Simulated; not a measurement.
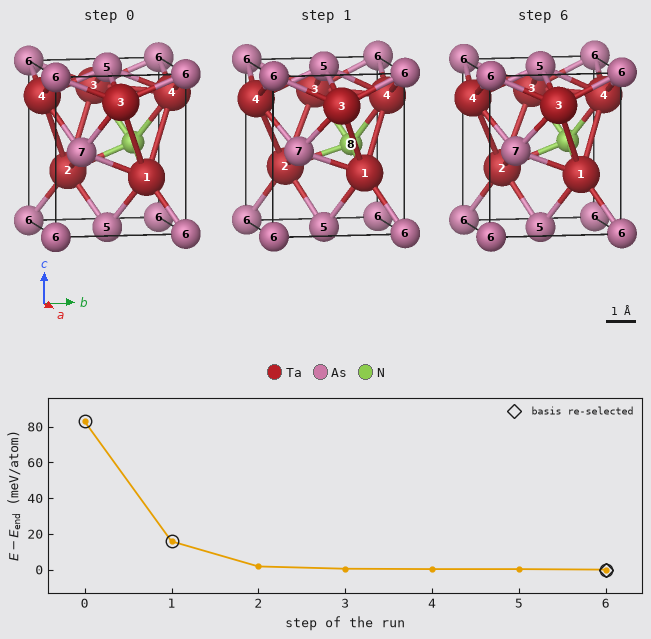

Frames of a relaxation of a crystal of Ta4As3N (set up in Cmm2), marked on the history of the run. The picture is a ball-and-stick view of the cell of the calculation, seen slightly off an axis.

Case: 3 of 4 N sites taken by As, cell and atoms relaxed.

Computed with DFT PBE, scalar-relativistic, plane waves, PAW. (plane-wave cutoff 420 eV; k-point mesh 8 × 8 × 6; occupations gaussian; smearing width 0.1 eV; no spin polarisation; cell and atoms relaxed; force threshold 0.015 eV/Å; at most 60 steps)

Question: What happens along the run?

Answer: The energy falls by 82.9 meV per atom in 5 accepted moves (6 points after the start). Largest force component: 1.6 eV/Å at the start, 0.0039 eV/Å at the end. The pressure goes from 6.13 to 0.04 GPa. At 1 point the geometry stayed and the basis and grid were re-selected for the new cell (energy shift of 0.3 meV per atom at most each time). The largest moves relative to the cell, 0.19 Å, are those of Ta3 and Ta4. Ta3 goes along [1 1 −1]. Largest moves by element: Ta 0.19 Å, As 0.08 Å, N 0.03 Å. Cell: a = b 4.692 → 4.726 Å (+0.7 %), c 5.714 → 5.758 Å (+0.8 %), γ 89.4° → 89.5°. Volume +2.3 %. Some distances before and after: Ta3–Ta4 3.336 → 3.641 Å, Ta3–Ta4 (another image) 3.336 → 3.071 Å, Ta1–Ta3 3.299 → 3.518 Å, Ta3–N8 2.532 → 2.334 Å. Bond angles that change, for instance: Ta3–As7–Ta4 82.4° → 91.8°, Ta3–As6–Ta4 82.4° → 73.3°, Ta3–As6–Ta3 135.8° → 129.5°. The space group stays Cmm2 (No. 35). Cost: 3.6 min on 1 thread of Intel(R) Xeon(R) 6975P-C (Granite Rapids) (shared host), peak memory 0.75 GiB. From step 0 to 1: Ta atoms move most (0.20 Å), volume +2.7 %, energy −67.1 meV per atom. From step 1 to 6: N8 moves most (0.11 Å), volume −0.5 %, energy −15.8 meV per atom.

```csv
step,"E − E(0), meV/atom","largest force component, eV/Å","pressure, GPa","volume, Å³/atom",note
0,0.00,1.6229,6.13,15.723,
1,-67.10,0.8681,-0.74,16.150,
2,-81.15,0.2134,-0.62,16.147,
3,-82.43,0.1122,0.46,16.030,
4,-82.63,0.0224,-0.02,16.077,
5,-82.64,0.0039,0.02,16.076,
6,-82.93,0.0039,0.04,16.076,"same geometry, new basis"
```
